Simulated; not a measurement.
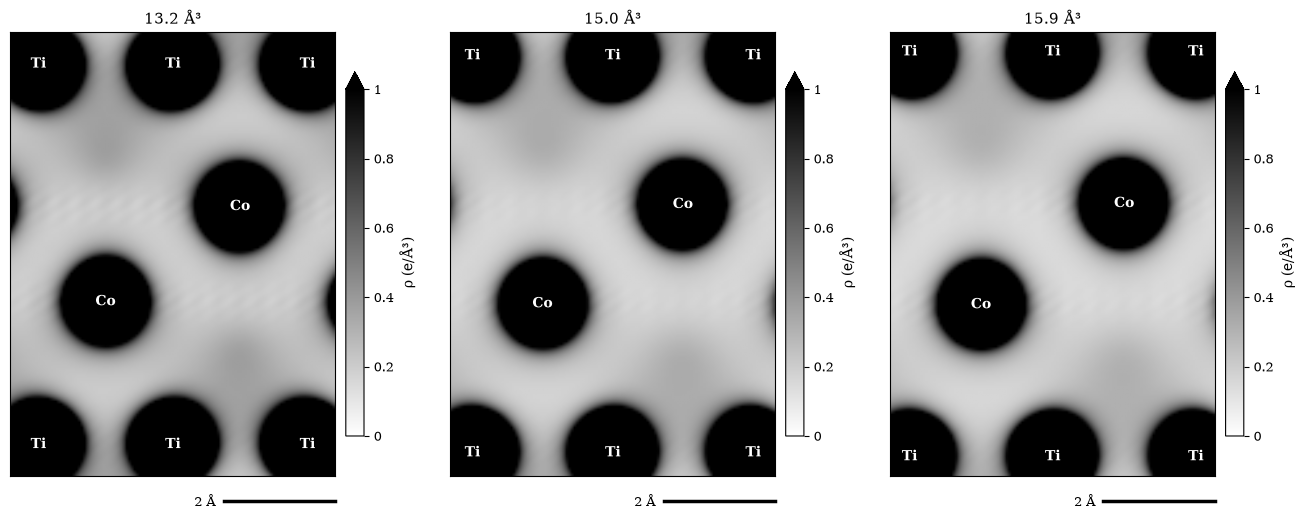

Ti2Co. The valence charge density (pseudo) of cells scaled evenly to different volumes (given per atom above each panel), on the (11̄0) plane of each (indices in the axes of the cell below), at one length scale and on one colour scale.

Spin-polarised.

Level of theory: DFT PBE, scalar-relativistic, plane waves, PAW.

The largest cell:

```
CELL_PARAMETERS angstrom
0.00000 3.62598 3.62598
3.62598 0.00000 3.62598
3.62598 3.62598 0.00000
ATOMIC_POSITIONS crystal
Ti 0.12500 0.12500 0.12500
Ti 0.62500 0.12500 0.12500
Ti 0.12500 0.12500 0.62500
Ti 0.12500 0.62500 0.12500
Co 0.50000 0.50000 0.50000
Co 0.75000 0.75000 0.75000
```

| volume (Å³/atom) | Ti–Ti contact in the plane (Å) | ρ at its midpoint (e/Å³) | pressure (GPa) | largest moment (μB) | 
| --- | --- | --- | --- | --- |
| 13.19 | 2.410 | 0.373 | 16.8 | 0.74 | 
| 13.64 | 2.437 | ? | ? | ? | 
| 14.99 | 2.515 | 0.313 | 0.0 | 1.28 | 
| 15.89 | 2.564 | 0.291 | −5.3 | 1.45 | 

Question: Estimate the missing row, and compare with the calculation.

Answer: Over the known rows ln ρ falls by 1.62 per Å of Ti–Ti distance (a least-squares line), which gives 0.357 e/Å³ at 2.437 Å; the calculation gives 0.352 e/Å³. For the pressure, a straight line in volume between the neighbouring rows gives 12.6 GPa; the calculation gives 11.6, lower because pressure rises ever faster on compression. For the largest moment, a straight line in volume between the neighbouring rows gives 0.88 μB; the calculation gives 0.89.

Timing: 4 timed runs behind this (inputs of 6 atoms) took 28 to 60 s of wall time each, on one thread of Intel Xeon 6975P-C (Granite Rapids). Launch command: `dft run input.yaml --threads 1 --pin off --max-ram 2560MiB --backend cpu --events-out ev --progress --plain --runs-dir out`. The hosts were shared, and the program was a development build.
